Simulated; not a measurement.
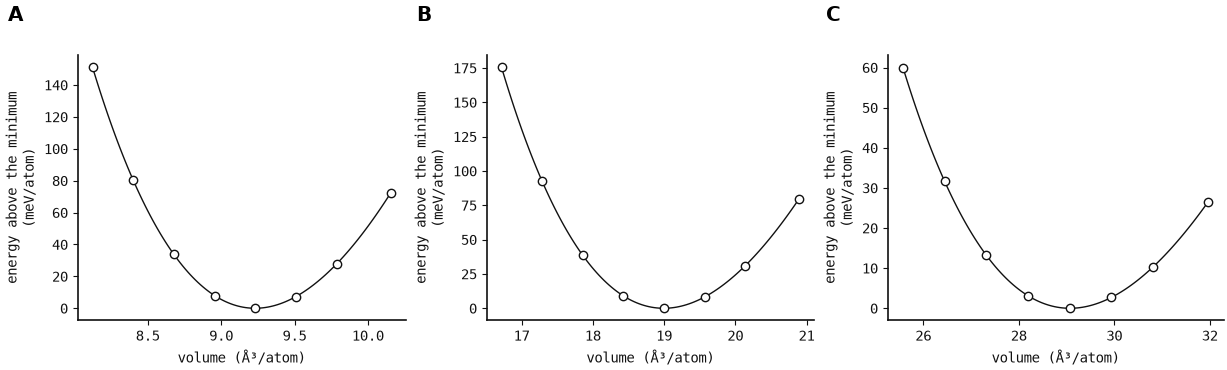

Each panel shows the energy above the minimum against volume for one of these solids: CsCdCl₃, Pm-3m (No. 221); NbB₂, P6/mmm (No. 191); SrIr₂, Fd-3m (No. 227).

Method: third-order Birch-Murnaghan fit to density functional energies at scaled volumes of the given relaxed cell, shape and atoms relaxed at each volume (as far as symmetry leaves them free); energies count from the fitted minimum; plane waves with PAW datasets, Γ-centred k mesh. Level: r2SCAN, no spin polarisation.

Q: Match the panels to the solids.

A: A is NbB₂ (energy above the minimum from 0.0 meV/atom to 151.0 meV/atom, V0 9.231 Å³/atom, B0 294 GPa); B is SrIr₂ (energy above the minimum from 0.0 meV/atom to 175.4 meV/atom, V0 19 Å³/atom, B0 161 GPa); C is CsCdCl₃ (energy above the minimum from 0.0 meV/atom to 60.0 meV/atom, V0 29.07 Å³/atom, B0 35.6 GPa).

Cost: 24 of the runs behind this (inputs of 3 to 6 atoms) took 13 s to 2 min of wall time each (median 25 s), on one thread of various AMD EPYC, Arm Neoverse and Intel Xeon processors. The hosts were shared with other jobs. The program was a development build.
